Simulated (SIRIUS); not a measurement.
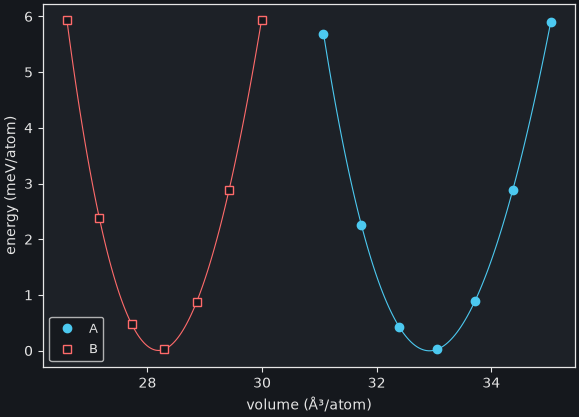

The figure compares two calculations of the energy against volume, each curve from its own zero. The first is for KCl, space group Pm-3m (No. 221).

The cell holds 2 atoms.

Computed with SIRIUS 7.10.0: plane-wave DFT, no spin polarisation; energies at scaled volumes of the given cell, shape and fractions fixed, counted from the fit's minimum, third-order Birch-Murnaghan fit. Level: PBE.

k mesh 7×7×7; occupations Fermi–Dirac; smearing width 0.05 eV; potentials dojo sr pbe 0.4.1 standard; wave cutoff 1030 eV; density cutoff 4119 eV.

In the second, Cl is replaced by Br on all its sites, which gives KBr in the same structure.

### Which of A and B is the second calculation, and what did the change do?

A. The equilibrium volume rises from 28.20 to 32.92 Å³/atom (+17 %) and the bulk modulus falls from 18.7 to 15.7 GPa (−16 %).

V0 and the bulk modulus come from third-order Birch–Murnaghan fits.

Run times: of two timed runs behind this (PBE equation of state; inputs of 2 atoms), the shorter took 5.6 min of wall time and the longer 6 min, on one thread of Arm Neoverse V1. The hosts were shared with other jobs.
